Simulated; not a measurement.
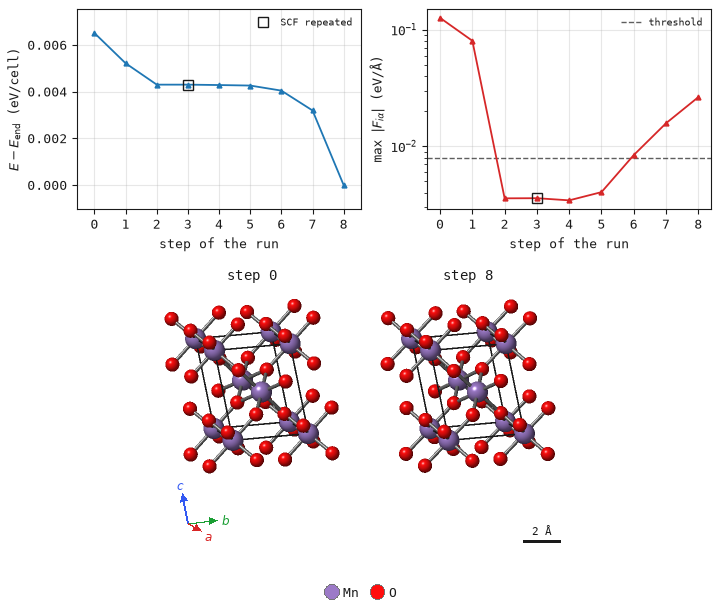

First and last geometry of a relaxation of solid MnO₂ (set up in P2_1/c), with the history of the run. A ball-and-stick model of the cell of the calculation, reduced to other axes, seen slightly off an axis. Lengths and directions refer to the drawn axes.

Case: shear of c along a, cell held, atoms relaxed: +2.0 %.

Level of theory: DFT PBE+U, scalar-relativistic, plane waves, PAW. Settings: plane-wave cutoff 420 eV; k-point mesh 8 × 8 × 12; occupations gaussian; smearing width 0.1 eV; U Mn 3.9 eV; collinear spin; atoms relaxed in a fixed cell; force threshold 0.008 eV/Å; at most 40 steps.

Read the history and describe the run.

Answer. The run was cut off at its time limit before the relaxation converged, so the last structure is only a point on the way. The energy falls by 6.5 meV per cell of the calculation in 7 accepted moves (8 points after the start). The largest force component goes from 0.13 to 0.026 eV/Å. 1 step only repeated the SCF at the same geometry. The forces were under the threshold at step 2 (counted from 0), but the run went on from there. The largest moves, 0.051 Å, are those of O atoms. Mn stays in place. The cell stays as it was. Some distances before and after: Mn–O 1.900 → 1.907 Å, Mn–O 1.926 → 1.921 Å. The space group stays P2_1/c (No. 14).

| step | E − E(0), meV/atom | largest force component, eV/Å | note |
| --- | --- | --- | --- |
| 0 | 0.00 | 0.1263 |  |
| 1 | -0.22 | 0.0804 |  |
| 2 | -0.37 | 0.0036 |  |
| 3 | -0.37 | 0.0036 | same geometry, SCF repeated |
| 4 | -0.37 | 0.0034 |  |
| 5 | -0.37 | 0.0040 |  |
| 6 | -0.41 | 0.0084 |  |
| 7 | -0.55 | 0.0158 |  |
| 8 | -1.09 | 0.0264 |  |

The PBE+U relaxation behind this (6 atoms in its input) was stopped at its time limit after 9.1 min of wall time on one thread of Arm Neoverse V2, with a peak memory of 1.3 GiB. Command: `dft run input.yaml --threads 1 --pin off --max-ram 2560MiB --backend cpu --events-out ev --progress --plain --runs-dir out`. The host was shared, and the program was a development build.
